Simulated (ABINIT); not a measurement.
# NbAl3 (I4/mmm) in ABINIT: single point with PBEsol

Aim: the single point of NbAl3 with PBEsol.

All numbers are computed with ABINIT 10.8.3 (patched build); they aren't measurements. Logs are shortened: lines on timing, memory, paths and dates and some standing lists are left out, and cuts for length are marked. The log counts tension as positive stress, the text compression.

## Step 1: Starting point

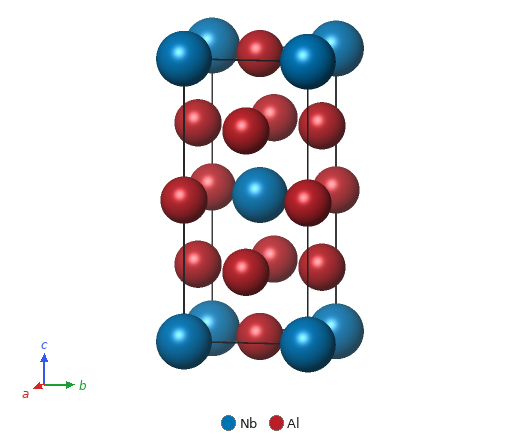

The structure, seen slightly off an axis (niobium blue, aluminium red).

The cell comes from a database or a generator and needn't be the stable form of this composition.

## Step 2: Single point, PBEsol

run.abi

```
# Pseudopotentials
pp_dirpath "./"
pseudos "Nb.upf, Al.upf"

# Structure
acell 3*1.0
rprim
    -3.6225727095     3.6225727095     8.1115555720
     3.6225727095    -3.6225727095     8.1115555720
     3.6225727095     3.6225727095    -8.1115555720
ntypat 2
znucl 41 13
natom 4
typat 1 2 2 2
xred
     0.0000000000     0.0000000000     0.0000000000
     0.2500000000     0.7500000000     0.5000000000
     0.7500000000     0.2500000000     0.5000000000
     0.5000000000     0.5000000000     0.0000000000

# Plane-wave basis
ecut 37.0

# k points
kptopt 1
ngkpt 8 8 8
nshiftk 1
shiftk 0.0 0.0 0.0

# Exchange and correlation
ixc -116133

# Bands and occupations
nband 15
occopt 3
tsmear 0.05 eV

# SCF cycle
nstep 100
tolvrs 1.0e-10

# Output
iomode 3
prtwf 0
prteig 0
prtebands 0
prtden 1
prtvha 1
prtvclmb 1
prtpot 1
prtelf 1
```

Potentials or basis: PseudoDojo NC SR PBEsol v0.4.1 standard.

Started as:

```bash
$ mpirun --bind-to none -np 4 abinit run.abi > log 2>&1
```

run.abo:

```text
.Version 10.8.3 of ABINIT
 Symmetries : space group I4/m m m (#139); Bravais tI (body-center tetrag.)
================================================================================
 Values of the parameters that define the memory need of the present run
     intxc =       0    ionmov =       0      iscf =       7    lmnmax =       6
     lnmax =       6     mgfft =      54  mpssoang =       3    mqgrid =    3001
     natom =       4  nloc_mem =       1    nspden =       1   nspinor =       1
    nsppol =       1      nsym =      16    n1xccc =    2501    ntypat =       2
    occopt =       3   xclevel =       2
       mpw =        4600          nfft =      157464          nkpt =          59
================================================================================
================================================================================

--------------------------------------------------------------------------------
------------- Echo of variables that govern the present computation ------------
--------------------------------------------------------------------------------
 -outvars: echo values of preprocessed input variables --------
            acell      1.0000000000E+00  1.0000000000E+00  1.0000000000E+00 Bohr
              amu      9.29063800E+01  2.69815390E+01
             ecut      3.70000000E+01 Hartree
                       outvar_i_n : Printing only first  50 k-points.
              ixc     -116133
                       outvar_i_n : Printing only first  50 k-points.
         kptrlatt        8    0    0      0    8    0      0    0    8
          kptrlen      5.79611634E+01
            natom           4
            nband          15
            ngfft          54      54      54
             nkpt          59
            nstep         100
             nsym          16
           ntypat           2
                       prtocc : prtvol=0, do not print more k-points.
           occopt           3
        prtebands           0
           prteig           0
           prtelf           1
           prtpot           1
         prtvclmb           1
           prtvha           1
            prtwf           0
            rprim     -3.6225727095E+00  3.6225727095E+00  8.1115555720E+00
                       3.6225727095E+00 -3.6225727095E+00  8.1115555720E+00
                       3.6225727095E+00  3.6225727095E+00 -8.1115555720E+00
          spgroup         139
           tolvrs      1.00000000E-10
           tsmear      1.83746611E-03 Hartree
            typat      1  2  2  2
                       outvars : Printing only first  50 k-points.
           xangst      0.0000000000E+00  0.0000000000E+00  0.0000000000E+00
                       1.9169829214E+00  0.0000000000E+00  2.1462251754E+00
                       0.0000000000E+00  1.9169829214E+00  2.1462251754E+00
                       2.3009549094E-17  2.3009549094E-17  4.2924503508E+00
            xcart      0.0000000000E+00  0.0000000000E+00  0.0000000000E+00
                       3.6225727095E+00  0.0000000000E+00  4.0557777860E+00
                       0.0000000000E+00  3.6225727095E+00  4.0557777860E+00
                       4.3481746067E-17  4.3481746067E-17  8.1115555720E+00
             xred      0.0000000000E+00  0.0000000000E+00  0.0000000000E+00
                       2.5000000000E-01  7.5000000000E-01  5.0000000000E-01
                       7.5000000000E-01  2.5000000000E-01  5.0000000000E-01
                       5.0000000000E-01  5.0000000000E-01  1.2003001611E-17
            znucl       41.00000   13.00000

================================================================================

 chkinp: Checking input parameters for consistency.

================================================================================
== DATASET  1 ==================================================================

--- !DatasetInfo
iteration_state: {dtset: 1, }
dimensions: {natom: 4, nkpt: 59, mband: 15, nsppol: 1, nspinor: 1, nspden: 1, mpw: 4600, }
cutoff_energies: {ecut:  37.0, pawecutdg:  -1.0, }
electrons: {nelect:   2.20000000E+01, charge:   0.00000000E+00, occopt:   3.00000000E+00, tsmear:   1.83746611E-03, }
meta: {optdriver: 0, ionmov: 0, optcell: 0, iscf: 7, paral_kgb: 0, }
...

 Real(R)+Recip(G) space primitive vectors, cartesian coordinates (Bohr,Bohr^-1):
 R(1)= -3.6225727  3.6225727  8.1115556  G(1)=  0.0000000  0.1380235  0.0616405
 R(2)=  3.6225727 -3.6225727  8.1115556  G(2)=  0.1380235  0.0000000  0.0616405
 R(3)=  3.6225727  3.6225727 -8.1115556  G(3)=  0.1380235  0.1380235  0.0000000
 Unit cell volume ucvol=  4.2579285E+02 bohr^3
 Angles (23,13,12)=  1.35631005E+02  1.35631005E+02  6.45513263E+01 degrees

 getcut: wavevector=  0.0000  0.0000  0.0000  ngfft=  54  54  54
         ecut(hartree)=     37.000   => boxcut(ratio)=   2.05619

--- Pseudopotential description ------------------------------------------------
- pspini: atom type   1  psp file is ./Nb.upf
12 -116133 2 -1 1660                          pspcod,pspxc,lmax,lloc,mmax
[... 61 lines left out ...]
etotal    :  -6.92748491E+01
entropy   :   0.00000000E+00
fermie    :   3.76460441E-01
cartesian_stress_tensor: # hartree/bohr^3
- [  4.52051856E-05,   0.00000000E+00,   0.00000000E+00, ]
- [  0.00000000E+00,   4.52051856E-05,   0.00000000E+00, ]
- [  0.00000000E+00,   0.00000000E+00,   3.61556486E-05, ]
pressure_GPa:  -1.2412E+00
xred      :
- [  0.0000E+00,   0.0000E+00,   0.0000E+00, Nb]
- [  2.5000E-01,   7.5000E-01,   5.0000E-01, Al]
- [  7.5000E-01,   2.5000E-01,   5.0000E-01, Al]
- [  5.0000E-01,   5.0000E-01,   1.2003E-17, Al]
cartesian_forces: # hartree/bohr
- [  4.29570783E-32,  -1.27595282E-33,  -1.97542099E-32, ]
- [  4.29570783E-32,  -1.27595282E-33,  -1.97542099E-32, ]
- [ -1.28871235E-31,   3.82785846E-33,   5.92626297E-32, ]
- [  4.29570783E-32,  -1.27595282E-33,  -1.97542099E-32, ]
force_length_stats: {min:   4.72987044E-32, max:   1.41896113E-31, mean:   7.09480566E-32, }
...

 Integrated electronic density in atomic spheres:
 ------------------------------------------------
 Atom  Sphere_radius  Integrated_density
    1        2.00000          9.47471520
    2        2.00000          0.92832326
    3        2.00000          0.92832326
    4        2.00000          0.94977517
================================================================================

 ----iterations are completed or convergence reached----

 Mean square residual over all n,k,spin=   21.480E-07; max=  59.593E-05
 reduced coordinates (array xred) for    4 atoms
       0.000000000000      0.000000000000      0.000000000000
       0.250000000000      0.750000000000      0.500000000000
       0.750000000000      0.250000000000      0.500000000000
       0.500000000000      0.500000000000      0.000000000000
 rms dE/dt=  5.1584E-31; max dE/dt=  1.2449E-30; dE/dt below (all hartree)
    1       0.000000000000      0.000000000000      0.000000000000
    2       0.000000000000      0.000000000000      0.000000000000
    3      -0.000000000000      0.000000000000      0.000000000000
    4       0.000000000000      0.000000000000      0.000000000000

 cartesian coordinates (angstrom) at end:
    1      0.00000000000000     0.00000000000000     0.00000000000000
    2      1.91698292140603     0.00000000000000     2.14622517538180
    3      0.00000000000000     1.91698292140603     2.14622517538180
    4      0.00000000000000     0.00000000000000     4.29245035076360

 cartesian forces (hartree/bohr) at end:
    1      0.00000000000000    -0.00000000000000    -0.00000000000000
    2      0.00000000000000    -0.00000000000000    -0.00000000000000
    3     -0.00000000000000     0.00000000000000     0.00000000000000
    4      0.00000000000000    -0.00000000000000    -0.00000000000000
 frms,max,avg= 4.7298704E-32 1.2887123E-31   0.000E+00  0.000E+00  0.000E+00 h/b

 cartesian forces (eV/Angstrom) at end:
    1      0.00000000000000    -0.00000000000000    -0.00000000000000
    2      0.00000000000000    -0.00000000000000    -0.00000000000000
    3     -0.00000000000000     0.00000000000000     0.00000000000000
    4      0.00000000000000    -0.00000000000000    -0.00000000000000
 frms,max,avg= 2.4321972E-30 6.6268253E-30   0.000E+00  0.000E+00  0.000E+00 e/A
 length scales=  1.000000000000  1.000000000000  1.000000000000 bohr
              =  0.529177210544  0.529177210544  0.529177210544 angstroms
 Fermi (or HOMO) energy (hartree) =   0.37646   Average Vxc (hartree)=  -0.40494
 Eigenvalues (hartree) for nkpt=  59  k points:
 kpt#   1, nband= 15, wtk=  0.00195, kpt=  0.0000  0.0000  0.0000 (reduced coord)
  -1.62516   -0.75086   -0.75086   -0.74513   -0.00769    0.23524    0.27159    0.27607
   0.29849    0.29849    0.37766    0.43527    0.43527    0.44477    0.45807
      occupation numbers for kpt#   1
   2.00000    2.00000    2.00000    2.00000    2.00000    2.00000    2.00000    2.00000
   2.00000    2.00000    0.68422    0.00000    0.00000    0.00000    0.00000
 prteigrs : prtvol=0 or 1, do not print more k-points.

--- !EnergyTerms
iteration_state     : {dtset: 1, }
comment             : Components of total free energy in Hartree
kinetic             :  2.08789638342329E+01
hartree             :  1.45733085848367E+01
xc                  : -1.63279180946273E+01
Ewald energy        : -4.81145797767430E+01
psp_core            :  9.15708172806129E-01
local_psp           : -5.02156424301276E+01
non_local_psp       :  9.01543172873422E+00
internal            : -6.92747279808880E+01
'-kT*entropy'       : -1.21087879501483E-04
total_energy        : -6.92748490687675E+01
total_energy_eV     : -1.88506467514227E+03
band_energy         : -4.42160752227279E+00
...

 Cartesian components of stress tensor (hartree/bohr^3)
  sigma(1 1)=  4.52051856E-05  sigma(3 2)=  0.00000000E+00
  sigma(2 2)=  4.52051856E-05  sigma(3 1)=  0.00000000E+00
  sigma(3 3)=  3.61556486E-05  sigma(2 1)=  0.00000000E+00

-Cartesian components of stress tensor (GPa)         [Pressure= -1.2412E+00 GPa]
- sigma(1 1)=  1.32998248E+00  sigma(3 2)=  0.00000000E+00
- sigma(2 2)=  1.32998248E+00  sigma(3 1)=  0.00000000E+00
- sigma(3 3)=  1.06373591E+00  sigma(2 1)=  0.00000000E+00

== END DATASET(S) ==============================================================
================================================================================

 -outvars: echo values of variables after computation  --------
            acell      1.0000000000E+00  1.0000000000E+00  1.0000000000E+00 Bohr
           etotal     -6.9274849069E+01
            fcart      4.2957078294E-32 -1.2759528206E-33 -1.9754209899E-32
                       4.2957078294E-32 -1.2759528206E-33 -1.9754209899E-32
                      -1.2887123488E-31  3.8278584618E-33  5.9262629696E-32
                       4.2957078294E-32 -1.2759528206E-33 -1.9754209899E-32
            rprim     -3.6225727095E+00  3.6225727095E+00  8.1115555720E+00
                       3.6225727095E+00 -3.6225727095E+00  8.1115555720E+00
                       3.6225727095E+00  3.6225727095E+00 -8.1115555720E+00
           strten      4.5205185642E-05  4.5205185642E-05  3.6155648571E-05
                       0.0000000000E+00  0.0000000000E+00  0.0000000000E+00
           xangst      0.0000000000E+00  0.0000000000E+00  0.0000000000E+00
                       1.9169829214E+00  0.0000000000E+00  2.1462251754E+00
                       0.0000000000E+00  1.9169829214E+00  2.1462251754E+00
                       2.3009549094E-17  2.3009549094E-17  4.2924503508E+00
             xred      0.0000000000E+00  0.0000000000E+00  0.0000000000E+00
                       2.5000000000E-01  7.5000000000E-01  5.0000000000E-01
                       7.5000000000E-01  2.5000000000E-01  5.0000000000E-01
                       5.0000000000E-01  5.0000000000E-01  1.2003001611E-17
 Calculation completed.
```

It took 31 s on 4 MPI ranks of AMD EPYC 9R45 (Zen 5), shared host; peak memory 0.48 GiB.

Results:

```yaml
Free_energy: -1885.0647 eV
Pressure: -1.2 GPa
Band_gap_on_the_k_mesh: none (metal or under the smearing width)
Valence_electrons_inside_the_program's_atomic_spheres: Nb 9.47; Al 0.93, 0.95
```

Levels at points of the mesh, in eV from the Fermi level:
```
           k point  band 7  band 8  band 9  band 10  band 11  band 12  band 13  band 14  band 15
(0.00, 0.00, 0.00)   -2.85   -2.73   -2.12    -2.12     0.03     1.60     1.60     1.86     2.22
(0.50, 0.00, 0.00)   -4.42   -3.06   -2.16    -1.29    -0.37     1.50     1.81     2.76     2.83
(0.50, 0.50, 0.00)   -5.18   -4.03   -2.88    -2.70    -2.08     1.55     1.69     2.63     3.06
(0.50, 0.50, 0.50)   -3.26   -1.13   -1.13    -1.04    -0.13    -0.13     0.19     3.01     5.34
```

Axes a, b and c in the maps are those of the conventional cell.

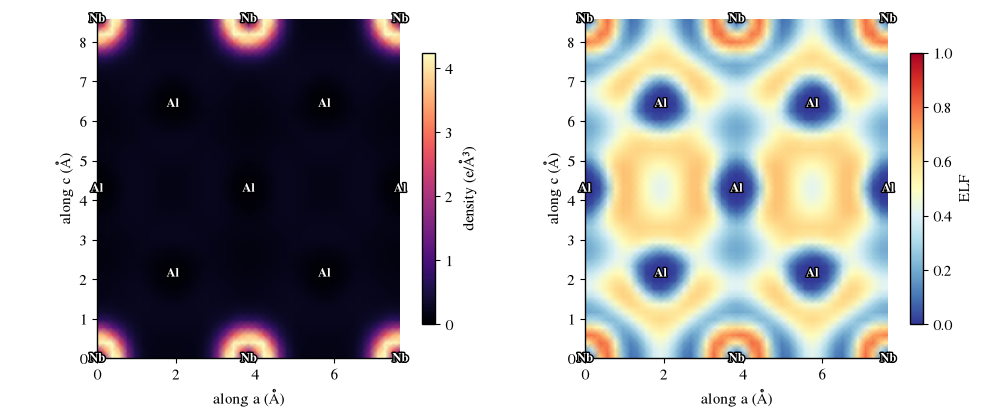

Density (left) and ELF (right) in the ac plane at y = 0.000 (fractional), which holds Nb and Al. Only atoms in the plane are labelled; the density scale stops at 4.24 e/Å³. Both are smooth pseudo-fields of the valence electrons: close to the nuclei they are not physical.

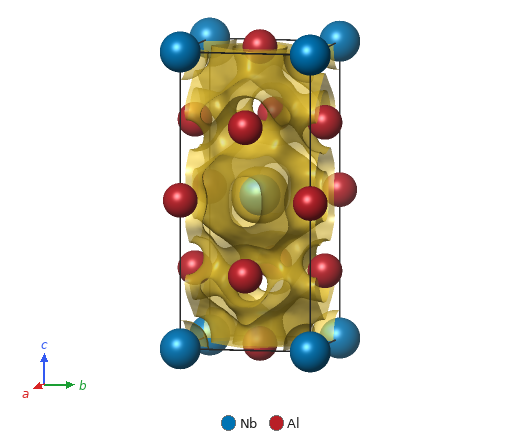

Surface of ELF = 0.55, just under the lower of the main maxima, in one cell; it is cut at the cell's faces.

The highest ELF values outside the cores: 0.68 on the Al–Al line, 1.4 Å from Al; 0.61 beside Al, off the lines to its neighbours, 1.2 Å from Al.
